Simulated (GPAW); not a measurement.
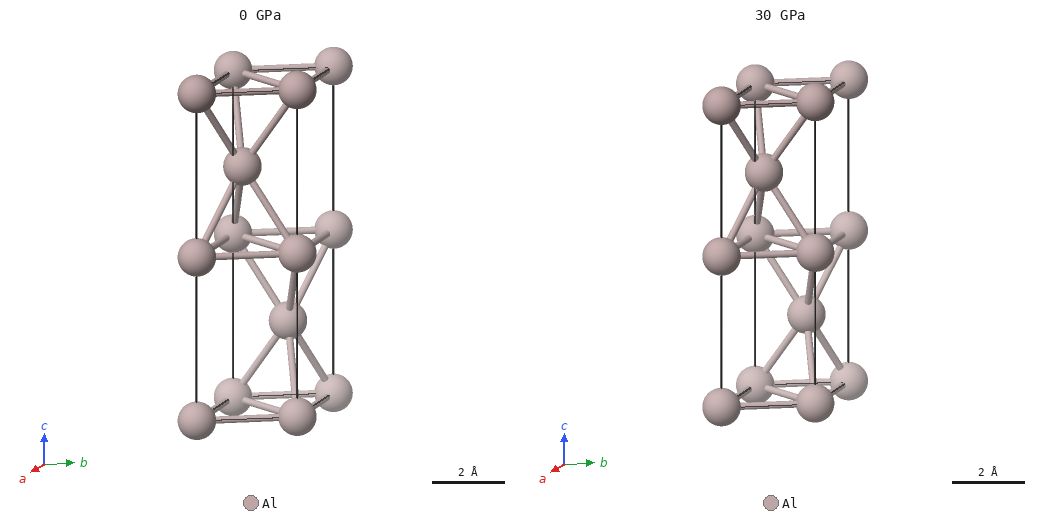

Al, double hexagonal close-packed (α-La type), space group P6₃/mmc (No. 194), relaxed (cell and atoms) under a series of hydrostatic pressures; the conventional cell is drawn at the lowest and the highest, to one scale (sticks follow a distance rule). The start was a structure listed in the Materials Project. This isn't the form of Al at room conditions, which is fcc.

Alike in all runs: GPAW 26.7.0; functional PBEsol; potentials PAW data sets generated in the run's folder for this functional; cutoff 600 eV; k mesh 9 × 9 × 3 on the run's cell of 4 atoms; occupations fermi-dirac, width 0.05 eV; no spin polarisation; no spin-orbit coupling.

```tsv
pressure (GPa)	volume (Å³/atom)	a (Å)	c (Å)
0.0	16.246	2.828	9.381
2.2	?	?	?
5.0	15.397	2.781	9.198
10.1	14.708	2.742	9.039
20.1	13.722	2.682	8.814
30.0	12.991	2.634	8.650
```

**What equation of state do the given rows imply, and what volume does it predict for the missing row?**

The fit gives V0 = 16.25 Å³/atom, B0 = 81 GPa and B0′ = 4.4, which puts the volume at 2.2 GPa at 15.85 Å³/atom. The run gave volume 15.851 Å³/atom; a 2.806 Å; c 9.301 Å.

**Which axis yields most up to 30 GPa?**

The axes shrink nearly alike: a −6.9 %, c −7.8 %, against −20.0 % in volume.

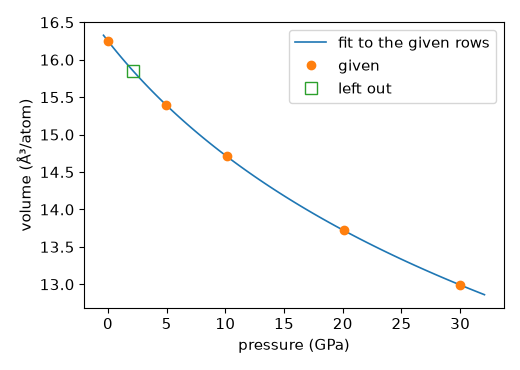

Volume against pressure, with the fit. The structure was kept in its own symmetry, so a change to another phase within this range wouldn't be seen.

Caveat: the grids may change between steps.

Cost: 6 timed runs behind this (PBEsol cell relaxation; inputs of 4 atoms) needed 65 to 79 s of wall time each (median 74 s), on one thread of Arm Neoverse V2. The hosts were shared, so the times are rough.
